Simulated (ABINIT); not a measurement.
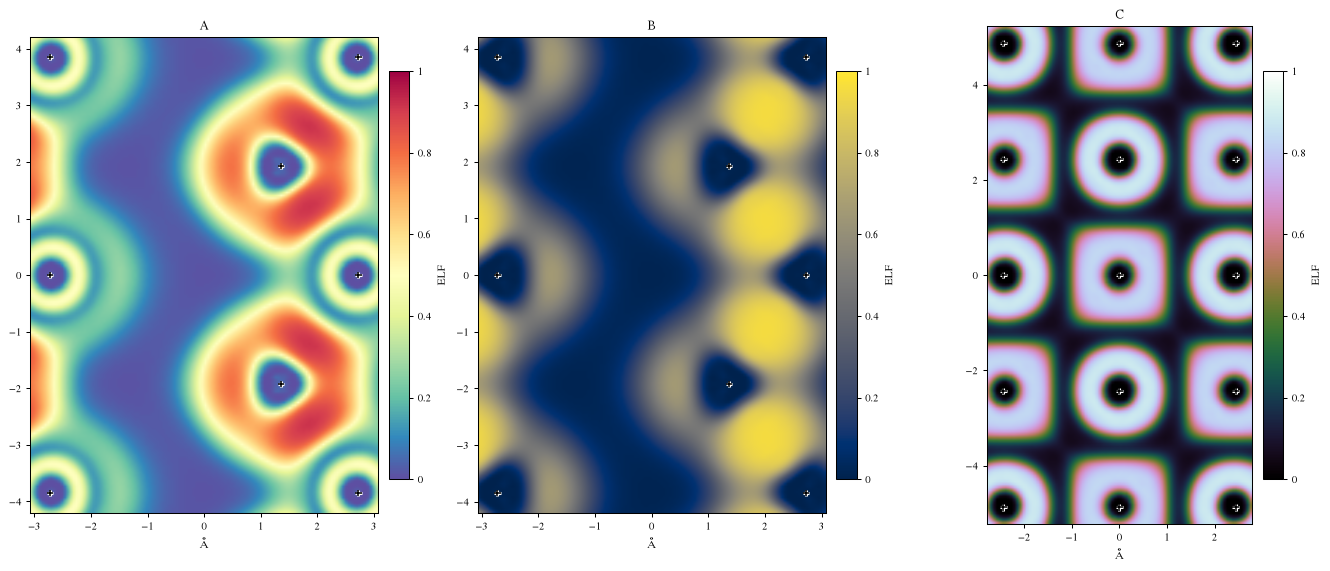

The ELF of 3 systems, each on a plane through atoms (crosses mark nuclei in the plane).

All numbers below come from Kohn-Sham DFT of a periodic cell, PBE, PseudoDojo NC SR PBE v0.4.1 standard (ABINIT 10.8.3).

System 1: Si, the (011) plane of the conventional cell. Space group Fd-3m; a cell that goes back to a database of computed crystals (as listed there, or changed since), not necessarily the ambient phase.

```yaml
crystal:
  lattice:
    - [5.44370, 0.00000, 0.00000]
    - [0.00000, 5.44370, 0.00000]
    - [0.00000, 0.00000, 5.44370]
  atoms:
    - { symbol: Si, position: [0.00000, 0.00000, 0.00000] }
    - { symbol: Si, position: [0.50000, 0.50000, 0.00000] }
    - { symbol: Si, position: [0.50000, 0.00000, 0.50000] }
    - { symbol: Si, position: [0.00000, 0.50000, 0.50000] }
    - { symbol: Si, position: [0.25000, 0.25000, 0.25000] }
    - { symbol: Si, position: [0.75000, 0.75000, 0.25000] }
    - { symbol: Si, position: [0.75000, 0.25000, 0.75000] }
    - { symbol: Si, position: [0.25000, 0.75000, 0.75000] }
```

System 2: GaP, the (101) plane of the conventional cell. Space group F-43m; computed pressure about 3 GPa in this cell.

System 3: YN, the (001) plane of the conventional cell. Space group Fm-3m; computed pressure about 3 GPa in this cell.

```xyz
8
Lattice="4.8770 0.0000 0.0000 0.0000 4.8770 0.0000 0.0000 0.0000 4.8770" Properties=species:S:1:pos:R:3 pbc="T T T"
Y     0.0000    0.0000    0.0000
Y     2.4385    2.4385    0.0000
Y     2.4385    0.0000    2.4385
Y     0.0000    2.4385    2.4385
N     2.4385    0.0000    0.0000
N     0.0000    2.4385    0.0000
N     0.0000    0.0000    2.4385
N     2.4385    2.4385    2.4385
```

Question: Match each panel to its system.

Answer: Panel A is system 2, GaP: the plane holds Ga and P. Ga–P (2.36 Å): the ELF peaks at about 0.90 in the valence shell of P, 0.9 Å from its nucleus, and is about 0.75 at the midpoint. Panel B is system 1, Si: the plane holds Si. Si–Si (2.36 Å): the ELF peaks at about 0.95 between the atoms: a covalent bond. Panel C is system 3, YN: the plane holds Y and N. Y–N (2.44 Å): the ELF peaks at about 0.85 in the valence shell of N, 0.6 Å from its nucleus, and drops to about 0.15 between the two atoms: a closed-shell, largely ionic contact.

Time and hardware: 3 timed runs behind this (PBE single point; inputs of 2 atoms) needed 1.2 to 9.8 s of wall time each, on 4 to 8 MPI ranks of Arm Neoverse N1 or Arm Neoverse V1. Launch command of the longest: `mpirun --bind-to none -np 4 abinit run.abi > log 2>&1`. The hosts were shared with other jobs.
